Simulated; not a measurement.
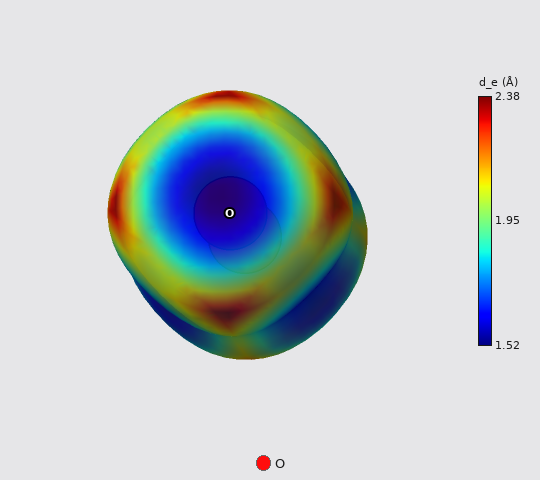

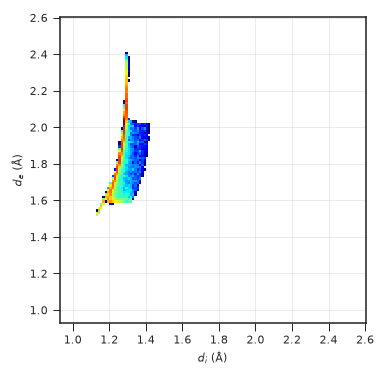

Hirshfeld surface computed for one O₂ unit (covalently bonded non-metal atoms) in BaO2 (I4/mmm, No. 139), coloured by d_e. The second picture is its fingerprint plot, coloured by area on a logarithmic scale (blue little, red much).

The surface is where the fragment's share of the procrystal density (the sum of the densities of spherically averaged neutral Hartree-Fock atoms) equals one half. d_i and d_e are the distances from the surface to the nearest nucleus inside and outside. From Rb on the atoms have core potentials, so only their outer electrons count.

The cell is taken from a calculation's input that goes back to an entry of the Crystallography Open Database (an earlier step may have relaxed or displaced it).

```
Ba O
1.0
     3.80160    0.00000    0.00000
     0.00000    3.80160    0.00000
     0.00000    0.00000    6.77860
Ba O
2 4
Direct
  0.00000 0.00000 0.00000
  0.50000 0.50000 0.50000
  0.00000 0.00000 0.39070
  0.50000 0.50000 0.10930
  0.50000 0.50000 0.89070
  0.00000 0.00000 0.60930
```

Q: What is the shortest distance from the fragment to an atom outside it?

A: O–Ba, 2.65 Å.

Q: How is the surface shared among contacts (nearest atom inside ··· nearest atom outside)?

A: O···Ba 91 %, O···O 9.2 %. The surface faces 6 neighbours with more than 2 % of its area each: 6 Ba.

Q: Give the size and shape of the surface.

A: It encloses about 15.1 Å³, has an area of about 31 Å² and a globularity of 0.94 (1 for a sphere).

Q: Where does the fingerprint reach closest to the origin?

A: The smallest d_i + d_e is about 2.6 Å, which belongs to the shortest contact, O···Ba at 2.65 Å; d_e runs from 1.52 to 2.38 Å.

Timing: the PBE single point behind this (3 atoms in its input) took 3.1 s of wall time on one thread (processor not recorded). The program was a development build.
